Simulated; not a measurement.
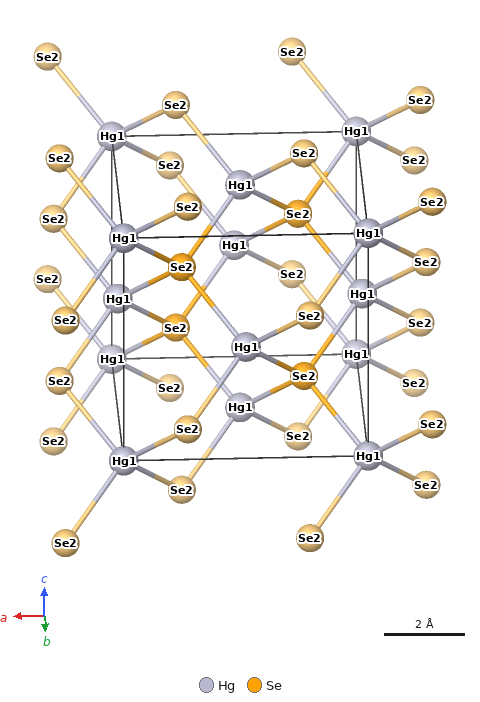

Figure 1. The input geometry of run 1 (ball-and-stick view of the cell 4 times as large as that of the calculation, set on its symmetry axes, seen at an oblique angle; neighbours outside the cell are drawn fainter; atoms are numbered from 1 in the order of the input). Near neighbours in the crystal (not all of them lie inside the picture): Hg has 4 Se at 2.66 Å; Se has 4 Hg at 2.66 Å.

**What a change does: single-point calculation on HgSe**

System: HgSe (2 atoms in the cell).
Method of run 1: DFT PBEsol, scalar-relativistic, plane waves, PAW, no spin polarisation.

The structure derives from an entry of the Crystallography Open Database. Text and figures count atoms from 1; the logs count them from 0 in places.

## The input, run 1
```yaml
crystal:
  lattice:
    - [0.0, 3.0669769427, 3.0669769427]
    - [3.0669769427, 0.0, 3.0669769427]
    - [3.0669769427, 3.0669769427, 0.0]
  atoms:
    - { symbol: Hg, position: [0.0, 0.0, 0.0] }
    - { symbol: Se, position: [0.25, 0.25, 0.25] }
basis:
  ecutwfc: 420
kpoints:
  mp_grid: { grid: [12, 12, 12] }
  band_path:
    path:
      - [0.0, 0.0, 0.0]
      - [-0.5, -0.5, 0.0]
      - [-0.375, -0.375, 0.25]
      - [-0.375, 0.0, 0.375]
      - [0.0, 0.0, 0.5]
      - [-0.5, -0.25, 0.25]
    npoints: 1
hamiltonian:
  xc: pbesol
scf:
  occupations: { method: gaussian, width: 0.1 }
  n_extra_bands: 4
output:
  forces: true
  stress: true
  eigenvalues: true
  write_density: true
  write_potential: true
  elf: true
  volumetric_format: npy
```

Command:
```bash
dft run input.yaml --threads 1 --pin off --max-ram 2560MiB --backend cpu --events-out ev --progress --plain --runs-dir out
```

Hardware: 1 thread of Arm Neoverse V2, 24 GiB of memory available, shared host.

## Output, shortened to warnings, some set-up lines, iterations and results (run 1)
```
Basis set: ecut = 420 eV, 1139 PW (Γ), exchange–correlation on 60×60×60 points (8 copies of the dense FFT grid, shifted against one another)
Symmetry: 24 space group operations
k-points: 72 of 1728 (time reversal used)
Initial density: superposition of atomic densities (neutral atoms: chi_scale 0, normalization atom), corrected by the library's trained network
[...]
SCF iter   1: F=—  HF=-19092.632504 eV  |F-HF|=—  |Δ(HF+E_count)|=         —  Δρ=3.42e-3  dr2=1.08e-2  ethr=1.77e-3  ⟨swp⟩=5.6  Hψ=6753  notcnv=0
SCF iter   2: F=—  HF=-19092.630225 eV  |F-HF|=—  |Δ(HF+E_count)|=   2.28e-3  Δρ=1.05e-3  dr2=4.28e-4  ethr=3.01e-5  ⟨swp⟩=2.0  Hψ=3030  notcnv=0
SCF iter   3: F=—  HF=-19092.630287 eV  |F-HF|=—  |Δ(HF+E_count)|=   6.25e-5  Δρ=5.26e-4  dr2=1.14e-4  ethr=1.19e-6  ⟨swp⟩=2.0  Hψ=2592  notcnv=0
SCF iter   4: F=—  HF=-19092.630346 eV  |F-HF|=—  |Δ(HF+E_count)|=   5.93e-5  Δρ=2.11e-4  dr2=2.48e-5  ethr=3.18e-7  ⟨swp⟩=2.0  Hψ=2170  notcnv=0
SCF iter   5: F=—  HF=-19092.630354 eV  |F-HF|=—  |Δ(HF+E_count)|=   7.31e-6  Δρ=3.16e-5  dr2=4.18e-7  ethr=6.88e-8  ⟨swp⟩=2.0  Hψ=2161  notcnv=0
SCF iter   6: F=-19092.630355 eV  HF=-19092.630354 eV  |F-HF|=6.09e-8  |Δ(HF+E_count)|=   8.01e-7  Δρ=8.99e-6  dr2=2.46e-8  ethr=2.78e-10  ⟨swp⟩=9.7  Hψ=11044  notcnv=0
SCF 1 converged in 6 iterations: F = -19092.630355 eV  dr2 = 2.46e-8
NSCF: frozen V_eff on 6 k-points
SCF converged after 6 iterations
Free energy (F): -19092.630355 eV
Harris-Foulkes:  -19092.630354 eV  (|F-HF|=6.09e-8)
Internal energy: -19092.630193 eV  (E = F + TS)
E sigma→0 (E₀):  -19092.630274 eV
Entropy (-TS):   -0.000161 eV (-0.081 meV/atom)
Fermi energy:    8.370686 eV
--- Per-component energies (eV) ---
  E_band       = -888.032894
  E_kinetic    = 721.147443
  E_local      = -5844.364095  (includes V_loc(G=0)·N_el)
  E_nonlocal   = -515.505050
  E_hartree    = 2667.376547
  E_xc         = -321.342973
  E_vxc        = -358.570387  (∫ρ·V_xc dr)
  E_paw        = -11668.558901  (= ΣΔE_a)
  E_vpaw       = -225.495167  (= ΣTr[D̂ρ^β])
  E_aug_tail   = 0.000300  (compensation charges beyond the density's cutoff)
  E_ewald      = -4132.720567
  E_core_change = 1.337102  (= ΣΔE_core)
  E_smearing   = -0.000161  (= −TS)
  E_closure    = -0.000000  (closes the sum)
  Σ components = -19092.630355   (vs F -19092.630355, Δ=0.00e0)
--- Forces (eV/Å), atoms counted from 1 ---
  atom   1  Hg     0.00000000    -0.00000000    -0.00000000
  atom   2  Se    -0.00000000     0.00000000    -0.00000000
  max |Σ_I F_I| component: 2.78e-17 eV/Å
--- Stress (GPa, compression-positive) ---
       -0.027449      -0.000000      -0.000000
       -0.000000      -0.027449       0.000000
       -0.000000       0.000000      -0.027449
  P = ⅓ Tr σ = -0.0274 GPa (-0.274 kbar)
```

For run 2 the input was changed thus:
```diff
-    - [0.0, 3.0669769427, 3.0669769427]
-    - [3.0669769427, 0.0, 3.0669769427]
-    - [3.0669769427, 3.0669769427, 0.0]
+    - [0.0, 3.039, 3.039]
+    - [3.039, 0.0, 3.039]
+    - [3.039, 3.039, 0.0]
-  mp_grid: { grid: [12, 12, 12] }
-  band_path:
-    path:
-      - [0.0, 0.0, 0.0]
-      - [-0.5, -0.5, 0.0]
-      - [-0.375, -0.375, 0.25]
-      - [-0.375, 0.0, 0.375]
-      - [0.0, 0.0, 0.5]
-      - [-0.5, -0.25, 0.25]
-    npoints: 1
+  mp_grid: { grid: [6, 6, 6] }
-  n_extra_bands: 4
-  write_density: true
-  write_potential: true
-  elf: true
-  volumetric_format: npy
```

Predict how the results change.

With the same functional and potentials, run 2 lies 7.7 meV per atom higher (other lines of the input change too). The pressure goes from −0.03 to 1.55 GPa. The volume per atom goes from 28.85 to 28.07 Å³. The number of SCF iterations is the same. The irreducible k-points go from 72 to 16. The plane waves at Γ go from 1139 to 1067.

## Output, shortened to warnings, some set-up lines, iterations and results (run 2)
```
Basis set: ecut = 420 eV, 1067 PW (Γ), exchange–correlation on 60×60×60 points (8 copies of the dense FFT grid, shifted against one another)
Symmetry: 24 space group operations
k-points: 16 of 216 (time reversal used)
Initial density: superposition of atomic densities (neutral atoms: chi_scale 0, normalization atom), corrected by the library's trained network
[...]
SCF iter   1: F=—  HF=-19092.616614 eV  |F-HF|=—  |Δ(HF+E_count)|=         —  Δρ=3.23e-3  dr2=9.18e-3  ethr=1.77e-3  ⟨swp⟩=5.5  Hψ=1496  notcnv=0
SCF iter   2: F=—  HF=-19092.614784 eV  |F-HF|=—  |Δ(HF+E_count)|=   1.83e-3  Δρ=1.00e-3  dr2=3.38e-4  ethr=2.55e-5  ⟨swp⟩=2.0  Hψ=655  notcnv=0
SCF iter   3: F=—  HF=-19092.614861 eV  |F-HF|=—  |Δ(HF+E_count)|=   7.79e-5  Δρ=4.91e-4  dr2=9.07e-5  ethr=9.39e-7  ⟨swp⟩=2.0  Hψ=577  notcnv=0
SCF iter   4: F=—  HF=-19092.614920 eV  |F-HF|=—  |Δ(HF+E_count)|=   5.88e-5  Δρ=1.69e-4  dr2=1.64e-5  ethr=2.52e-7  ⟨swp⟩=2.0  Hψ=496  notcnv=0
SCF iter   5: F=—  HF=-19092.614922 eV  |F-HF|=—  |Δ(HF+E_count)|=   1.72e-6  Δρ=2.85e-5  dr2=3.88e-7  ethr=4.55e-8  ⟨swp⟩=2.0  Hψ=481  notcnv=0
SCF iter   6: F=-19092.614922 eV  HF=-19092.614922 eV  |F-HF|=4.70e-8  |Δ(HF+E_count)|=   3.88e-7  Δρ=8.89e-6  dr2=2.06e-8  ethr=2.78e-10  ⟨swp⟩=5.4  Hψ=1576  notcnv=0
SCF 1 converged in 6 iterations: F = -19092.614922 eV  dr2 = 2.06e-8
SCF converged after 6 iterations
Free energy (F): -19092.614922 eV
Harris-Foulkes:  -19092.614922 eV  (|F-HF|=4.70e-8)
Internal energy: -19092.614208 eV  (E = F + TS)
E sigma→0 (E₀):  -19092.614565 eV
Entropy (-TS):   -0.000715 eV (-0.357 meV/atom)
Fermi energy:    8.792261 eV
--- Per-component energies (eV) ---
  E_band       = -875.435893
  E_kinetic    = 721.934296
  E_local      = -5781.194023  (includes V_loc(G=0)·N_el)
  E_nonlocal   = -515.650352
  E_hartree    = 2641.933813
  E_xc         = -321.749985
  E_vxc        = -359.114680  (∫ρ·V_xc dr)
  E_paw        = -11668.459095  (= ΣΔE_a)
  E_vpaw       = -225.280698  (= ΣTr[D̂ρ^β])
  E_aug_tail   = 0.000306  (compensation charges beyond the density's cutoff)
  E_ewald      = -4170.766268
  E_core_change = 1.337102  (= ΣΔE_core)
  E_smearing   = -0.000715  (= −TS)
  E_closure    = 0.000000  (closes the sum)
  Σ components = -19092.614922   (vs F -19092.614922, Δ=0.00e0)
--- Forces (eV/Å), atoms counted from 1 ---
  atom   1  Hg     0.00000000     0.00000000     0.00000000
  atom   2  Se    -0.00000000     0.00000000     0.00000000
  max |Σ_I F_I| component: 1.62e-17 eV/Å
--- Stress (GPa, compression-positive) ---
        1.545303      -0.000000       0.000000
       -0.000000       1.545303       0.000000
       -0.000000       0.000000       1.545303
  P = ⅓ Tr σ = 1.5453 GPa (15.453 kbar)
```

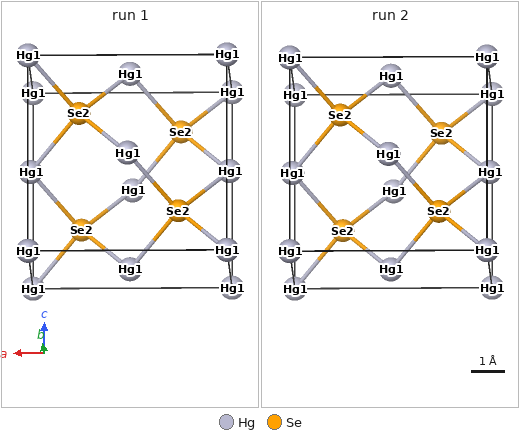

Figure 2. The two input geometries at one scale (ball-and-stick view of the cell 4 times as large as that of the calculation, set on its symmetry axes, seen at an oblique angle). The atoms keep their places relative to the cell (all moves are under 0.005 Å). Cell: a = b = c 6.134 → 6.078 Å (−0.9 %). Volume −2.7 %. Among the contacts that change: Hg1–Se2 2.656 → 2.632 Å.

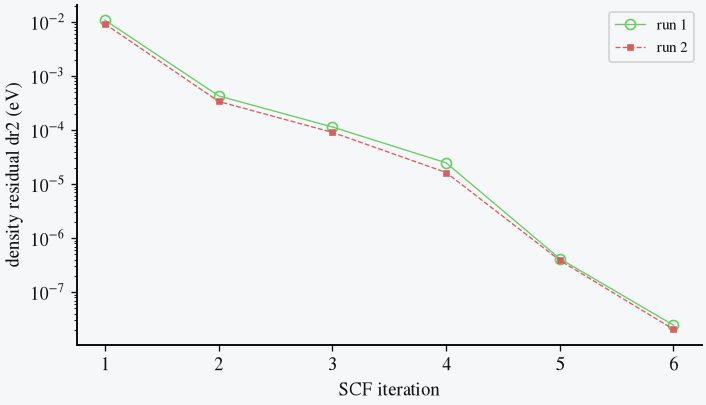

Figure 3. Convergence of the two runs: density residual dr2 against the SCF iteration. Run 1 takes 6 iterations in all, and run 2 takes 6.

## The two runs side by side

| quantity | run 1 | run 2 |
| --- | --- | --- |
| outcome | converged | converged |
| free energy per atom (eV) | −9546.3152 | −9546.3075 |
| gap on the mesh (eV) | 0.00 | 0.00 |
| pressure (GPa) | −0.03 | 1.55 |
| volume per atom (Å³) | 28.85 | 28.07 |
| largest force (eV/Å) | 0.000 | 0.000 |
| SCF iterations | 6 | 6 |
| irreducible k-points | 72 | 16 |
| plane waves at Γ | 1139 | 1067 |
| wall time (shared host) | 8.5 s | 2 s |

For both runs: Spin–orbit coupling is left out, which matters for Hg.
